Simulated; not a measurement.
Run report: HgTe, geometry relaxation (part 4 of 4)

The same run, continued: HgTe (12 atoms in the cell); DFT PBE, scalar-relativistic, plane waves, PAW, spin-polarised; cutoff 420 eV, 1×1×5 k-mesh, Gaussian smearing of 0.05 eV, collinear spins. The structure derives from an entry of the Crystallography Open Database. It belongs to a series of runs on one base structure; here: wire along [1 1 1], 12 atoms a period.

Geometry of the input (Å; fractional positions):
```
14.4000  0.0000  0.0000
0.0000  14.0000  0.0000
0.0000  0.0000  11.5230
Hg 0.5943  0.5000  0.0000
Te 0.5000  0.3320  0.4167
Hg 0.4057  0.5000  0.3333
Te 0.6886  0.3320  0.0833
Te 0.5000  0.6680  0.4167
Te 0.3114  0.3320  0.7500
Hg 0.3114  0.3320  0.0000
Hg 0.6886  0.3320  0.3333
Hg 0.5000  0.6680  0.6667
Te 0.4057  0.5000  0.0833
Hg 0.5000  0.3320  0.6667
Te 0.5943  0.5000  0.7500
```

### Trajectory as extended XYZ, continued
```
12
Lattice="14.4000 0.0000 0.0000 0.0000 14.0000 0.0000 0.0000 0.0000 11.4749" Properties=species:S:1:pos:R:3:forces:R:3 step=2 energy=-124757.67978 pressure_GPa=-0.23
Hg    8.5051    6.8129    0.0093   -0.2741  -0.7232   0.0655
Te    7.1989    4.5532    4.8663    0.2037  -0.2230   0.2628
Hg    6.0305    7.0481    3.8344    0.7632   0.1274   0.0655
Te   10.0212    4.6687    0.9829    0.4487   0.1995   0.2003
Te    7.1298    9.4321    4.8080   -0.3964   0.2867   0.1983
Te    4.4501    4.5465    8.6330   -0.0498  -0.4886   0.1980
Hg    4.5961    4.7377   -0.1212    0.5829   0.6435  -0.5270
Hg    9.7817    4.7004    3.7039   -0.8503   0.1840  -0.5286
Hg    7.2211    9.2099    7.5287    0.2638  -0.8267  -0.5275
Te    5.7607    7.0485    1.0413   -0.2925  -0.0642   0.2630
Hg    7.0641    4.7871    7.6593   -0.4910   0.5983   0.0665
Te    8.6408    7.0465    8.6912    0.0920   0.2862   0.2633
12
Lattice="14.4000 0.0000 0.0000 0.0000 14.0000 0.0000 0.0000 0.0000 11.4555" Properties=species:S:1:pos:R:3:forces:R:3 step=3 energy=-124758.73587 pressure_GPa=-0.10
Hg    8.4354    6.6786    0.0346   -0.3091  -0.5174   0.1857
Te    7.2033    4.5210    4.9186    0.0013  -0.0988   0.1423
Hg    6.1816    7.0553    3.8531    0.6024  -0.0095   0.1854
Te   10.1274    4.6965    0.9883    0.4476   0.1790  -0.0318
Te    7.0528    9.5100    4.8068   -0.3782   0.2991  -0.0331
Te    4.4211    4.4405    8.6253   -0.0691  -0.4781  -0.0318
Hg    4.7146    4.8608   -0.2137    0.4429   0.5280  -0.2952
Hg    9.6157    4.7416    3.6048   -0.6785   0.1203  -0.2962
Hg    7.2681    9.0457    7.4232    0.2352  -0.6485  -0.2934
Te    5.7310    7.0607    1.1000   -0.0863   0.0478   0.1413
Hg    6.9825    4.9146    7.6718   -0.2927   0.5265   0.1856
Te    8.6665    7.0662    8.7371    0.0846   0.0514   0.1412
12
Lattice="14.4000 0.0000 0.0000 0.0000 14.0000 0.0000 0.0000 0.0000 11.4586" Properties=species:S:1:pos:R:3:forces:R:3 step=4 energy=-124759.55472 pressure_GPa=-0.09
Hg    8.3574    6.5603    0.0822   -0.2029  -0.3708   0.2360
Te    7.1716    4.4993    4.9723   -0.1502  -0.0113   0.0684
Hg    6.3230    7.0468    3.9017    0.4231   0.0090   0.2363
Te   10.2577    4.7460    0.9742    0.1980   0.2530   0.1400
Te    6.9448    9.5983    4.7936   -0.3184   0.0451   0.1416
Te    4.3988    4.3026    8.6131    0.1205  -0.2987   0.1415
Hg    4.8258    4.9990   -0.2993    0.2018   0.2926  -0.4464
Hg    9.4405    4.7690    3.5200   -0.3547   0.0289  -0.4450
Hg    7.3321    8.8802    7.3399    0.1523  -0.3213  -0.4461
Te    5.7279    7.0990    1.1526    0.0646   0.1361   0.0686
Hg    6.9192    5.0413    7.7215   -0.2195   0.3616   0.2364
Te    8.7011    7.0497    8.7917    0.0853  -0.1240   0.0687
12
Lattice="14.4000 0.0000 0.0000 0.0000 14.0000 0.0000 0.0000 0.0000 11.4595" Properties=species:S:1:pos:R:3:forces:R:3 step=5 energy=-124760.09435 pressure_GPa=-0.07
Hg    8.2899    6.4662    0.1443   -0.0419  -0.1828   0.1893
Te    7.1061    4.4908    5.0074   -0.1031  -0.0081  -0.0319
Hg    6.4385    7.0353    3.9642    0.1797   0.0547   0.1895
Te   10.3624    4.8391    0.9838    0.0204   0.2234   0.1341
Te    6.8115    9.6427    4.8037   -0.2047  -0.0937   0.1346
Te    4.4271    4.1648    8.6237    0.1838  -0.1301   0.1347
Hg    4.9093    5.1441   -0.4060    0.0667   0.1925  -0.2924
Hg    9.2732    4.7689    3.4138   -0.2001  -0.0388  -0.2919
Hg    7.4160    8.7353    7.2340    0.1338  -0.1539  -0.2923
Te    5.7530    7.1600    1.1874    0.0439   0.0940  -0.0316
Hg    6.8716    5.1470    7.7844   -0.1375   0.1279   0.1896
Te    8.7413    6.9973    8.8272    0.0591  -0.0852  -0.0316
12
Lattice="14.4000 0.0000 0.0000 0.0000 14.0000 0.0000 0.0000 0.0000 11.4450" Properties=species:S:1:pos:R:3:forces:R:3 step=6 energy=-124760.35823 pressure_GPa=-0.03
Hg    8.2586    6.4348    0.2094    0.0305  -0.0102   0.0882
Te    7.0205    4.4711    5.0051   -0.0794  -0.0431  -0.0574
Hg    6.4815    7.0238    4.0245   -0.0064   0.0321   0.0881
Te   10.4198    4.9559    1.0094   -0.0285   0.1083   0.1348
Te    6.6807    9.6344    4.8246   -0.0799  -0.0798   0.1368
Te    4.4999    4.0560    8.6398    0.1090  -0.0290   0.1363
Hg    4.9685    5.3041   -0.5018   -0.0301   0.0609  -0.1669
Hg    9.1053    4.7399    3.3131   -0.0385  -0.0570  -0.1657
Hg    7.5252    8.6043    7.1285    0.0682  -0.0041  -0.1674
Te    5.7786    7.2442    1.1899    0.0025   0.0907  -0.0576
Hg    6.8601    5.1899    7.8400   -0.0248  -0.0218   0.0882
Te    8.8014    6.9331    8.8201    0.0774  -0.0471  -0.0574
12
Lattice="14.4000 0.0000 0.0000 0.0000 14.0000 0.0000 0.0000 0.0000 11.3037" Properties=species:S:1:pos:R:3:forces:R:3 step=7 energy=-124760.49816 pressure_GPa=-0.02
Hg    8.2654    6.5568    0.2338    0.0664  -0.0157   0.0260
Te    6.8421    4.3945    4.9028    0.0113  -0.0373  -0.0534
Hg    6.3724    6.9702    4.0033   -0.0193   0.0644   0.0234
Te   10.4155    5.0829    1.0489   -0.0280   0.0315   0.1681
Te    6.5723    9.5679    4.8205   -0.0142  -0.0395   0.1677
Te    4.6118    3.9952    8.5885    0.0426   0.0079   0.1659
Hg    5.0028    5.4732   -0.5374   -0.0280   0.0210  -0.1354
Hg    8.9414    4.6854    3.2282   -0.0038  -0.0353  -0.1350
Hg    7.6552    8.4895    6.9987    0.0327   0.0133  -0.1363
Te    5.8011    7.4383    1.1354   -0.0388   0.0093  -0.0545
Hg    6.9617    5.1218    7.7722   -0.0476  -0.0501   0.0219
Te    8.9583    6.8158    8.6716    0.0267   0.0304  -0.0584
12
Lattice="14.4000 0.0000 0.0000 0.0000 14.0000 0.0000 0.0000 0.0000 11.1571" Properties=species:S:1:pos:R:3:forces:R:3 step=8 energy=-124760.55827 pressure_GPa=-0.07
Hg    8.3253    6.6516    0.2630    0.0146  -0.0341  -0.0232
Te    6.6867    4.3201    4.7527   -0.0853   0.1382   0.0643
Hg    6.2601    6.9748    3.9827    0.0228   0.0297  -0.0191
Te   10.4647    5.1805    1.1606   -0.0696   0.0740  -0.0270
Te    6.4610    9.5630    4.8812   -0.0249  -0.1035  -0.0194
Te    4.6734    3.9024    8.5991    0.0962   0.0342  -0.0080
Hg    4.9999    5.6452   -0.5958    0.0118  -0.0553  -0.0385
Hg    8.7948    4.5953    3.1228    0.0317   0.0350  -0.0262
Hg    7.8063    8.4068    6.8406   -0.0539   0.0203  -0.0367
Te    5.8136    7.6108    1.0335    0.1636  -0.0006   0.0658
Hg    7.0135    5.0219    7.6997   -0.0285   0.0114  -0.0162
Te    9.1007    6.7191    8.4671   -0.0785  -0.1493   0.0841
12
Lattice="14.4000 0.0000 0.0000 0.0000 14.0000 0.0000 0.0000 0.0000 10.9144" Properties=species:S:1:pos:R:3:forces:R:3 step=9 energy=-124760.59414 pressure_GPa=0.06
Hg    8.4282    6.6138    0.2525   -0.0018   0.0643  -0.1393
Te    6.5733    4.4252    4.5675   -0.0521  -0.0736   0.0778
Hg    6.2485    7.0783    3.8898   -0.0643  -0.0254  -0.1459
Te   10.5579    5.2432    1.2067    0.1193  -0.0468   0.0372
Te    6.3627    9.6088    4.8410   -0.0350   0.1502   0.0177
Te    4.6765    3.7884    8.4770   -0.0918  -0.0761   0.0351
Hg    5.0834    5.6025   -0.5657   -0.0048   0.0538   0.0676
Hg    8.7817    4.6906    3.0786    0.0350  -0.0233   0.0132
Hg    7.7302    8.3536    6.7107    0.0329   0.0029   0.0556
Te    5.9652    7.6584    0.9269   -0.0577   0.0079   0.0390
Hg    6.9269    4.9584    7.5288    0.0619  -0.0324  -0.1300
Te    9.0656    6.5702    8.2012    0.0585  -0.0015   0.0719
12
Lattice="14.4000 0.0000 0.0000 0.0000 14.0000 0.0000 0.0000 0.0000 10.8775" Properties=species:S:1:pos:R:3:forces:R:3 step=10 energy=-124760.63068 pressure_GPa=0.00
Hg    8.5475    6.6379    0.1212    0.0003  -0.0285   0.0317
Te    6.4684    4.4996    4.5269   -0.0131  -0.0065  -0.0612
Hg    6.1560    7.1848    3.7427    0.0387  -0.0312   0.0572
Te   10.6130    5.2992    1.3212   -0.0266   0.0075   0.0159
Te    6.2847    9.6369    4.9553    0.0192  -0.0323   0.0339
Te    4.6935    3.7057    8.5881    0.0201   0.0276   0.0308
Hg    5.1560    5.6248   -0.5326   -0.0087  -0.0561   0.0136
Hg    8.7249    4.7587    3.0858    0.0119   0.0048   0.0480
Hg    7.7113    8.2583    6.7001   -0.0443   0.0481   0.0131
Te    6.0688    7.7184    0.8821   -0.0134   0.0571  -0.0862
Hg    6.8989    4.8273    7.4250   -0.0308   0.0248  -0.0409
Te    9.0770    6.4398    8.1329    0.0469  -0.0155  -0.0560
12
Lattice="14.4000 0.0000 0.0000 0.0000 14.0000 0.0000 0.0000 0.0000 10.7949" Properties=species:S:1:pos:R:3:forces:R:3 step=11 energy=-124760.63936 pressure_GPa=-0.05
Hg    8.5968    6.6163    0.0681    0.0458  -0.0364   0.0634
Te    6.3571    4.5076    4.4146    0.1031   0.0718  -0.0313
Hg    6.1577    7.2299    3.6599    0.0011   0.0743   0.0689
Te   10.6398    5.3343    1.4008   -0.0878   0.0370   0.0019
Te    6.2351    9.6398    5.0050    0.0147  -0.1150  -0.0137
Te    4.7217    3.6666    8.6003    0.0638   0.0527   0.0049
Hg    5.2103    5.6189   -0.4866    0.0139   0.0428  -0.0027
Hg    8.7050    4.7932    3.1136   -0.0515  -0.0106  -0.0047
Hg    7.6797    8.2272    6.7026    0.0416  -0.0367   0.0092
Te    6.1320    7.8030    0.8033    0.0183  -0.1088  -0.0439
Hg    6.8523    4.8114    7.2873   -0.0605  -0.0384   0.0129
Te    9.1124    6.3433    8.0080   -0.1025   0.0673  -0.0650
12
Lattice="14.4000 0.0000 0.0000 0.0000 14.0000 0.0000 0.0000 0.0000 10.7785" Properties=species:S:1:pos:R:3:forces:R:3 step=12 energy=-124760.64800 pressure_GPa=-0.00
Hg    8.6164    6.5949    0.0790    0.0173  -0.0083  -0.0020
Te    6.3697    4.5338    4.3911    0.0088  -0.0054   0.0008
Hg    6.1629    7.2550    3.6707   -0.0011   0.0193  -0.0017
Te   10.6572    5.3422    1.4090    0.0025   0.0023  -0.0061
Te    6.2259    9.6482    5.0019   -0.0032   0.0005  -0.0053
Te    4.7179    3.6536    8.5961    0.0017  -0.0024  -0.0056
Hg    5.2151    5.6109   -0.4888    0.0076   0.0063   0.0058
Hg    8.7138    4.7989    3.1045   -0.0108   0.0029   0.0062
Hg    7.6704    8.2369    6.6954    0.0019  -0.0094   0.0063
Te    6.1552    7.7764    0.7950   -0.0083  -0.0036   0.0030
Hg    6.8210    4.7999    7.2673   -0.0177  -0.0120  -0.0040
Te    9.0745    6.3409    7.9819    0.0014   0.0099   0.0025
12
Lattice="14.4000 0.0000 0.0000 0.0000 14.0000 0.0000 0.0000 0.0000 10.7444" Properties=species:S:1:pos:R:3:forces:R:3 step=13 energy=-124760.64901 pressure_GPa=-0.01
Hg    8.6507    6.5858    0.0675    0.0145  -0.0138  -0.0015
Te    6.3513    4.5583    4.3557    0.0061  -0.0120  -0.0031
Hg    6.1534    7.2895    3.6497    0.0061   0.0152  -0.0013
Te   10.6839    5.3532    1.4283   -0.0247   0.0021   0.0050
Te    6.2035    9.6654    5.0109    0.0100  -0.0197   0.0081
Te    4.7147    3.6263    8.5938    0.0166   0.0216   0.0043
Hg    5.2364    5.6013   -0.4802    0.0007  -0.0088  -0.0030
Hg    8.7126    4.8210    3.0995    0.0072   0.0046  -0.0019
Hg    7.6511    8.2258    6.6826   -0.0095   0.0042  -0.0047
Te    6.1871    7.7792    0.7754   -0.0151   0.0014  -0.0047
Hg    6.7951    4.7734    7.2289   -0.0208  -0.0044   0.0028
Te    9.0601    6.3124    7.9373    0.0088   0.0097   0.0001
12
Lattice="14.4000 0.0000 0.0000 0.0000 14.0000 0.0000 0.0000 0.0000 10.7425" Properties=species:S:1:pos:R:3:forces:R:3 step=14 energy=-124760.64932 pressure_GPa=-0.00
Hg    8.6531    6.5793    0.0630    0.0104  -0.0034  -0.0047
Te    6.3495    4.5602    4.3511   -0.0043  -0.0049   0.0004
Hg    6.1580    7.2949    3.6443   -0.0008   0.0072  -0.0053
Te   10.6838    5.3549    1.4330   -0.0111   0.0021  -0.0007
Te    6.2015    9.6636    5.0162    0.0033  -0.0084   0.0028
Te    4.7162    3.6263    8.5984    0.0103   0.0100  -0.0019
Hg    5.2415    5.6002   -0.4764   -0.0054  -0.0096  -0.0043
Hg    8.7121    4.8260    3.1021    0.0084  -0.0003  -0.0003
Hg    7.6465    8.2209    6.6852   -0.0056   0.0104  -0.0047
Te    6.1899    7.7813    0.7704   -0.0018   0.0068   0.0068
Hg    6.7875    4.7749    7.2224   -0.0084  -0.0064   0.0039
Te    9.0603    6.3088    7.9318    0.0049  -0.0036   0.0080
12
Lattice="14.4000 0.0000 0.0000 0.0000 14.0000 0.0000 0.0000 0.0000 10.7425" Properties=species:S:1:pos:R:3:forces:R:3 step=15 energy=-124760.64393 pressure_GPa=-0.00
Hg    8.6531    6.5793    0.0630    0.0103  -0.0033  -0.0043
Te    6.3495    4.5602    4.3511   -0.0044  -0.0050  -0.0001
Hg    6.1580    7.2949    3.6443   -0.0008   0.0071  -0.0049
Te   10.6838    5.3549    1.4330   -0.0111   0.0021  -0.0007
Te    6.2015    9.6636    5.0162    0.0033  -0.0084   0.0029
Te    4.7162    3.6263    8.5984    0.0103   0.0100  -0.0018
Hg    5.2415    5.6002   -0.4764   -0.0054  -0.0096  -0.0043
Hg    8.7121    4.8260    3.1021    0.0085  -0.0003  -0.0003
Hg    7.6465    8.2209    6.6852   -0.0056   0.0104  -0.0047
Te    6.1899    7.7813    0.7704   -0.0018   0.0069   0.0063
Hg    6.7875    4.7749    7.2224   -0.0083  -0.0064   0.0043
Te    9.0603    6.3088    7.9318    0.0050  -0.0036   0.0075
```

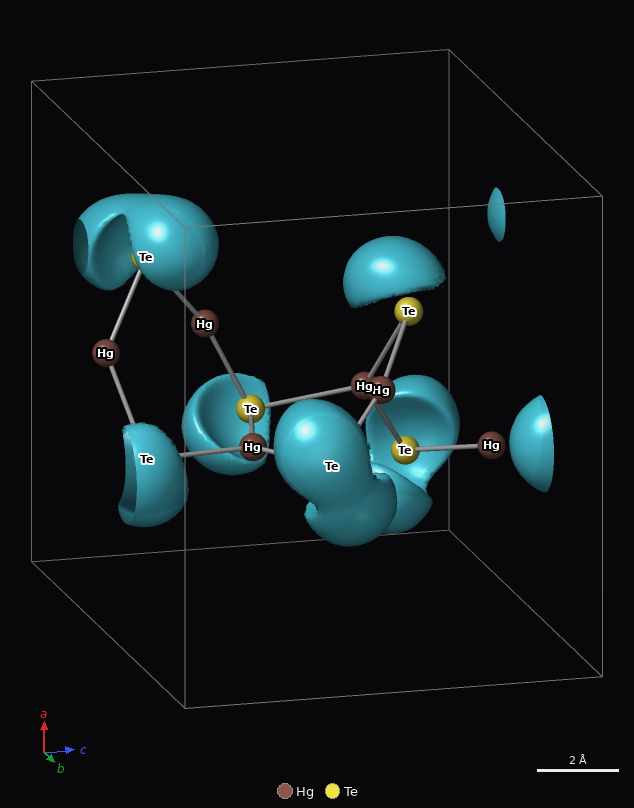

*Isosurface of the ELF at 0.7 (cyan), seen from the side, at a tilt. Only the valence region is drawn (cores and ρ < 0.01 e/Å³ removed). Sticks mark near contacts.*

Profiles from the grid: Hg–Te (2.64 Å): the ELF is about 0.50 at the midpoint. Hg–Te (2.69 Å): the ELF is about 0.50 at the midpoint. In a PAW calculation such maps are meaningful between the atoms, not at the nuclei.

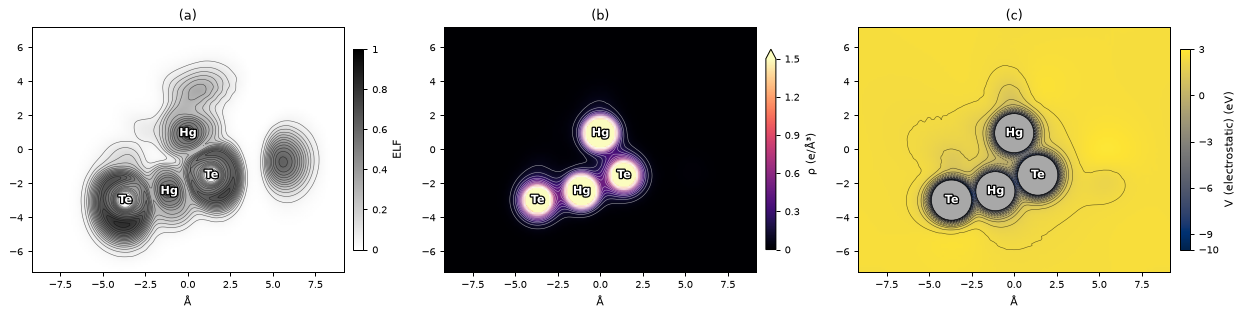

*(a) electron localisation function; (b) valence pseudo-density; (c) electrostatic potential (local pseudopotential plus Hartree) felt by an electron on the (011̄) plane of the calculation cell, a cut from vacuum to vacuum. Grey discs, where drawn, cover atomic cores.*

Atoms in the plane: Hg and Te. Hg–Te (2.64 Å): ρ is about 0.51 e/Å³ halfway; the ELF is about 0.50 at the midpoint. Hg–Te (2.69 Å): the density is about 0.47 e/Å³ at the midpoint; the ELF is about 0.50 at the midpoint. Hg–Te (2.83 Å): the density is about 0.37 e/Å³ at the midpoint; the ELF peaks at about 0.60 in the valence shell of Te, 1.2 Å from its nucleus, and drops to about 0.25 between the two atoms. The density dies away to nearly zero in the vacuum. The strong features right at Hg lie inside the PAW spheres (semicore, d or f shells) and say nothing about bonding.

Cost: the PBE cell relaxation behind this (12 atoms in its input) took 11 min of wall time on 4 threads of Intel Xeon 6975P-C (Granite Rapids), with a peak memory of 6 GiB. The command was `dft run input.yaml --threads 4 --pin off --max-ram 11264MiB --backend cpu --events-out ev --progress --plain --runs-dir out`. The host was shared, and the program was a development build.
